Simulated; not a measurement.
## Electronic structure of Zn5Cd2S8 (cell with a defect) in real space

Input file:

```
crystal:
  lattice:
    - [-5.5631914295, 5.5631914295, 0.0]
    - [0.0, 5.5631914295, -5.5631914295]
    - [-5.5631914295, 0.0, -5.5631914295]
  atoms:
    - { symbol: Zn, position: [0.0, 0.5, 0.0] }
    - { symbol: Zn, position: [-0.5, 0.0, 0.5] }
    - { symbol: Zn, position: [0.5, 0.5, 0.0] }
    - { symbol: Zn, position: [0.0, 0.5, 0.5] }
    - { symbol: Zn, position: [0.5, 0.0, 0.0] }
    - { symbol: Cd, position: [0.0, 0.0, 0.0] }
    - { symbol: Cd, position: [0.5, 0.5, 0.5] }
    - { symbol: S, position: [0.6310560437, 0.6310560437, 0.106831869] }
    - { symbol: S, position: [0.1310560437, 0.1310560437, 0.606831869] }
    - { symbol: S, position: [0.6310560437, 0.106831869, 0.6310560437] }
    - { symbol: S, position: [0.1310560437, 0.606831869, 0.1310560437] }
    - { symbol: S, position: [0.106831869, 0.6310560437, 0.6310560437] }
    - { symbol: S, position: [0.606831869, 0.1310560437, 0.1310560437] }
    - { symbol: S, position: [0.6310560437, 0.6310560437, 0.6310560437] }
    - { symbol: S, position: [0.1310560437, 0.1310560437, 0.1310560437] }
basis:
  ecutwfc: 420
kpoints:
  mp_grid: { grid: [4, 4, 4] }
hamiltonian:
  xc: pbe
scf:
  occupations: { method: gaussian, width: 0.05 }
output:
  forces: true
  stress: true
  eigenvalues: true
  write_density: true
  write_potential: true
  elf: true
  volumetric_format: npy
relax:
  adjacent_minimum: "off"
  f_tol: 0.02
  max_steps: 50
```

Launched as:

```sh
dft run input.yaml --threads 4 --pin off --max-ram 9216MiB --backend cpu --events-out ev --progress --plain --runs-dir out
```

The fields are those of the relaxed geometry.

These are results of DFT PBE, scalar-relativistic, plane waves, PAW, not measurements.

In a PAW calculation such maps are meaningful between the atoms, not at the nuclei.

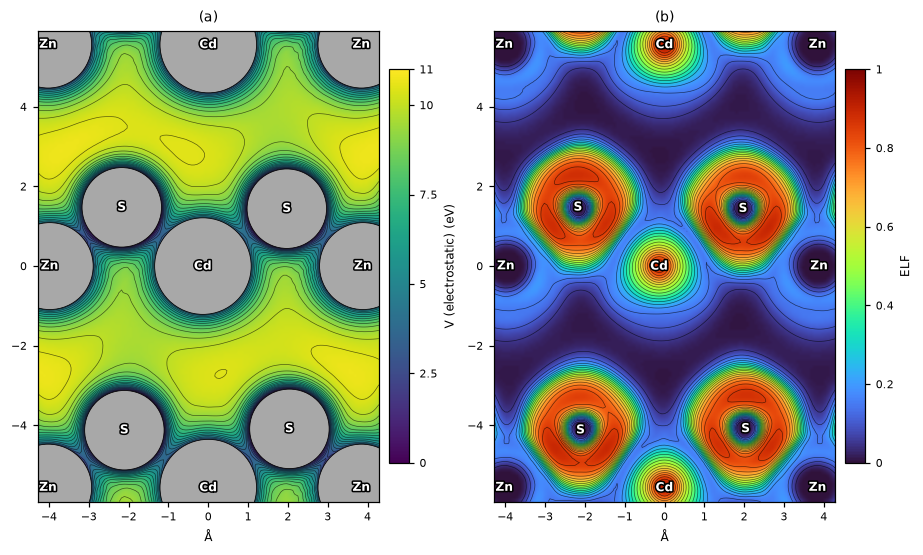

Figure 1. (a) electrostatic potential (local pseudopotential plus Hartree) felt by an electron; (b) ELF on the (101̄) plane of the calculation cell. Grey discs cover the atomic cores in the potential map.

> Read the bonding off the picture.

- The section cuts through Zn, Cd and S sites.
- Zn–S (2.33 Å): the ELF peaks at about 0.90 in the valence shell of S, 0.8 Å from its nucleus, and is about 0.55 at the midpoint.
- Cd–S (2.52 Å): the ELF peaks at about 0.85 in the valence shell of S, 0.8 Å from its nucleus, and is about 0.35 at the midpoint.
- Zn–S (2.40 Å): the ELF peaks at about 0.90 in the valence shell of S, 0.8 Å from its nucleus, and is about 0.55 at the midpoint.
- The features right at Cd lie inside the PAW spheres, where the map follows smoothed inner orbitals and isn't to be read closely.
- Outside the cores the potential energy rises away from the atoms and is highest about 2.1 Å from the nearest atoms; its zero is arbitrary.

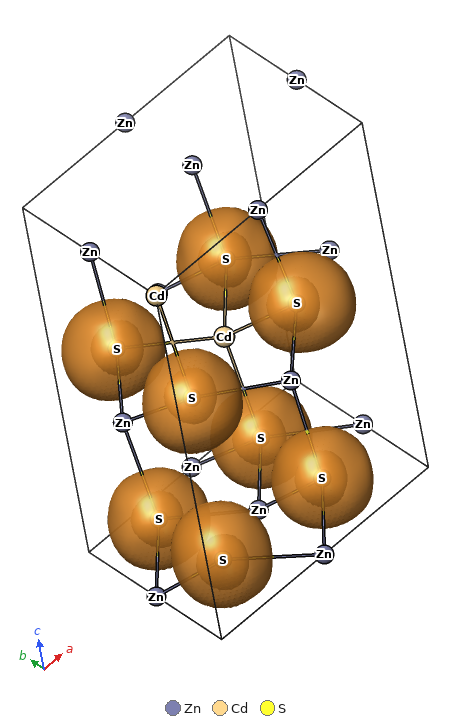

Figure 2. Isosurface of the ELF at 0.75 (orange), seen slightly off an axis. Core shells and regions of very low density are left out. Sticks mark near contacts.

> Identify the bonds, lone pairs and shells in this picture.

At this value the surface marks out eight regions wrapped around S (the valence shell of each), counted in one cell of 15 atoms. Any copies at cell faces, edges or corners count once.

> Does the calculation give a band gap?

It has no gap at the Fermi level at this level of theory.

Time and hardware: the PBE relaxation behind this (15 atoms in its input) needed 23 s (wall time) on 4 threads of Intel Xeon 6975P-C (Granite Rapids), with a peak memory of 1.2 GiB. The host was shared with other jobs. The program was a development build.
